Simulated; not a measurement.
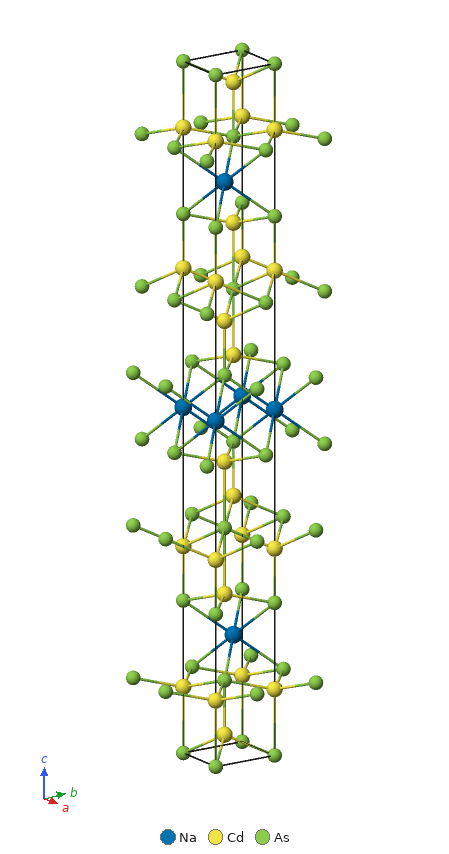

This ball-and-stick model is shown slightly off an axis. The frame is the conventional unit cell; atoms at its boundary are shown with their periodic copies. Some neighbours outside the box are added.

The bonds drawn are As–Cd up to 3.33 Å, As–Na up to 3.70 Å (cut-off distances).

The composition is NaCd₄As₃.

> How is Cd coordinated?

Four As in a distorted tetrahedral arrangement.

> To which atoms is each Na bonded?

Six As in an octahedral arrangement.

> Describe the bonded network.

With all bonds counted the structure is a three-dimensional framework. Leaving out the bonds to Na, what remains is Cd4As3 layers parallel to (001).

The model was built from a measured structure from the Crystallography Open Database. Earlier steps of the study may have refined or changed the cell and positions. It was run through an electronic-structure code as a DFT input.

The run behind this (8 atoms in its input) took 5.5 s of wall time on 2 threads of Arm Neoverse V2, with a peak memory of 0.58 GiB. The host was shared, so the time is rough. The program was a development build.
